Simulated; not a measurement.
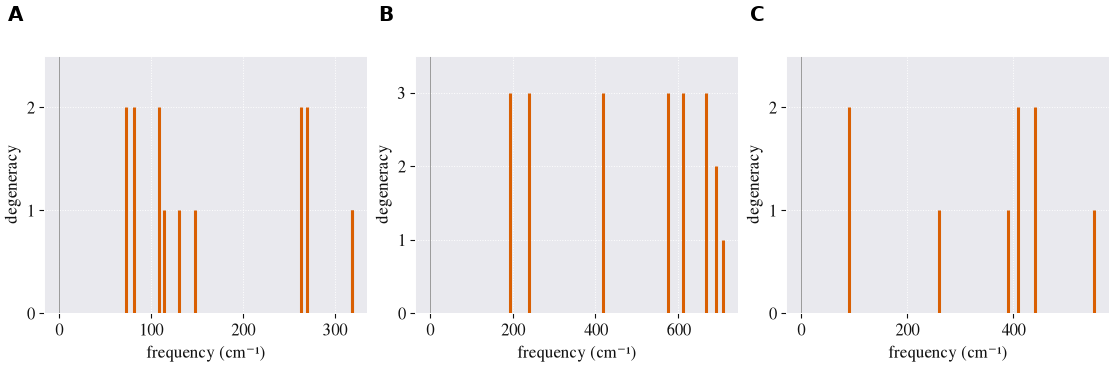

Each panel shows the zone-centre optical phonon frequencies (the three acoustic modes are left out) for one of these solids: AlGa₃N₄, P-43m (No. 215), 10.8 Å³/atom; Hf₂S, P6_3/mmc (No. 194), 18.8 Å³/atom; ZnO, P6_3mc (No. 186), 11.3 Å³/atom.

Computed with an electronic-structure code: harmonic phonon frequencies at the zone centre with atoms at rest in the given cell, without the long-range term of polar modes, the three translations left out, imaginary frequencies are negative; plane waves with PAW datasets, Γ-centred k mesh. Level: LDA, no spin polarisation.

Match the panels to the solids.

Answer. A is Hf₂S (modes from 72.6 to 319.1 cm⁻¹); B is AlGa₃N₄ (modes from 194.1 to 708.6 cm⁻¹); C is ZnO (modes from 90.1 to 553.2 cm⁻¹).

For AlGa₃N₄, limits of the calculation: response not fully shown to be converged on the k mesh.

For Hf₂S, limits of the calculation: metal sensitive to the k mesh.

For ZnO, limits of the calculation: response not fully shown to be converged on the k mesh.

Cost: 3 timed runs behind this (LDA phonon) took 4.8 to 13 min of wall time each, on 1 to 2 threads of various Intel Xeon processors. Launch command of the longest: `dft run input.yaml --threads 1 --pin off --max-ram 3072MiB --backend cpu --events-out ev --progress --plain --runs-dir out`. The hosts were shared, and the program was a development build.
